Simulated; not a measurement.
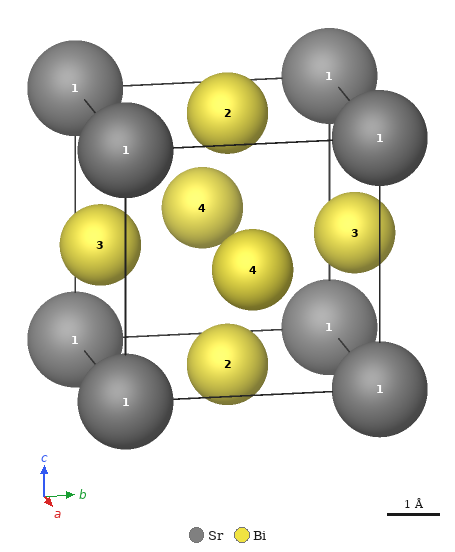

Reference structure: crystalline SrBi3 (set up in Pm-3m) in its unrelaxed database cell. Style: spheres-only. Shown: the cell of the calculation, slightly off an axis.

These are results of an electronic-structure code, DFT PBE, scalar-relativistic, plane waves, PAW, not measurements. Settings: plane-wave cutoff 420 eV; k-point mesh 8 × 8 × 8; occupations gaussian; smearing width 0.1 eV; no spin polarisation.

Now this is done to it. The cell is strained by −6.2 % along b and −0.2 % across it (volume −6.7 %), the atoms keeping their fractional coordinates. No relaxation follows.

Q: Predict the response.

A: It costs 32.1 meV per atom. Pressure: 0.7 GPa before, 4.3 GPa after. The principal stresses (compression positive) are 4.7 GPa along b and 4.2 GPa across it. All forces vanish by symmetry. Both are metals. Some distances before and after: Bi–Sr 3.572 → 3.458 to 3.564 Å. The space group (tolerance 0.01 Å) goes from Pm-3m (No. 221) to P4/mmm (No. 123).

Drawn alike, the variant:

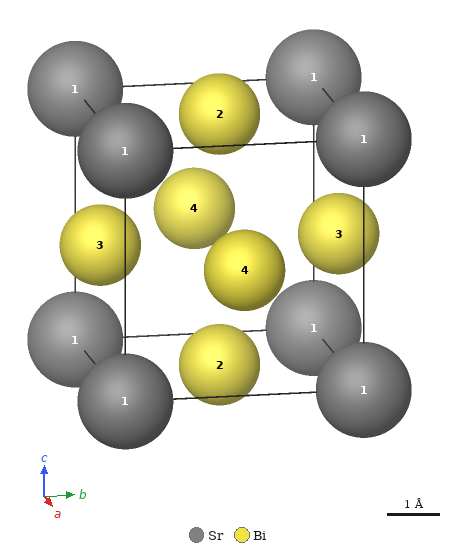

Of two timed runs behind this (PBE single point; inputs of 4 atoms), the shorter needed 13 s of wall time and the longer 20 s, on one thread (processor not recorded). The program was a development build.
